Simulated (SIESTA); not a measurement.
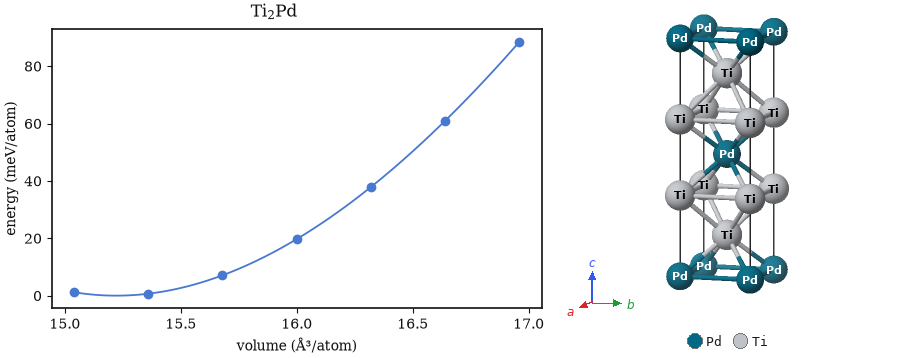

Plotted: energy against volume for Ti₂Pd, space group I4/mmm (No. 139). The conventional cell is drawn beside the plot.

The given structure:
```yaml
crystal:
  lattice:
    - [-1.54500, 1.54500, 5.02700]
    - [1.54500, -1.54500, 5.02700]
    - [1.54500, 1.54500, -5.02700]
  atoms:
    - { symbol: Pd, position: [0.00000, 0.00000, 0.00000] }
    - { symbol: Ti, position: [0.66000, 0.66000, 0.00000] }
    - { symbol: Ti, position: [0.34000, 0.34000, 0.00000] }
```

How it was computed, with SIESTA 5.4.2: DFT in numerical atomic orbitals with pseudopotentials, no spin polarisation; energies at scaled volumes of the given cell, shape and fractions fixed, counted from the fit's minimum, third-order Birch-Murnaghan fit. Level: LDA.

k mesh 12×12×12; occupations Fermi–Dirac; smearing width 0.05 eV; potentials PseudoDojo 0.4 standard, converted to PSML, two zetas on semicore shells; program settings basis DZP, mesh cutoff 800 Ry.

This calculation gives: equilibrium volume 15.22 Å³/atom and bulk modulus 174 GPa.

Now the level changes from LDA to PBEsol. How do these quantities change?

The equilibrium volume rises from 15.22 to 15.68 Å³/atom (+3.0 %) and the bulk modulus falls from 174 to 161 GPa (−7.5 %).

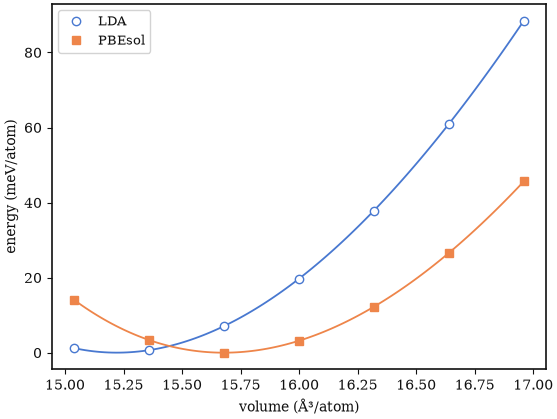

The two results together.

For both, limits of the calculation: mulliken charges of long orbitals; shape and atomic fractions are frozen while scaling, which makes layered, chain and framework solids too stiff.

V0 and the bulk modulus come from third-order Birch–Murnaghan fits.

Wall time of the runs with 3 atoms in the input: LDA single point (7 runs), 3.4 to 4.1 min each; PBEsol single point (7 runs), 3.2 to 4.2 min each; LDA equation of state, 26 min; PBEsol equation of state, 26 min. They ran on one thread of Arm Neoverse V2. This isn't a like-for-like benchmark. The hosts were shared, so the times are rough.
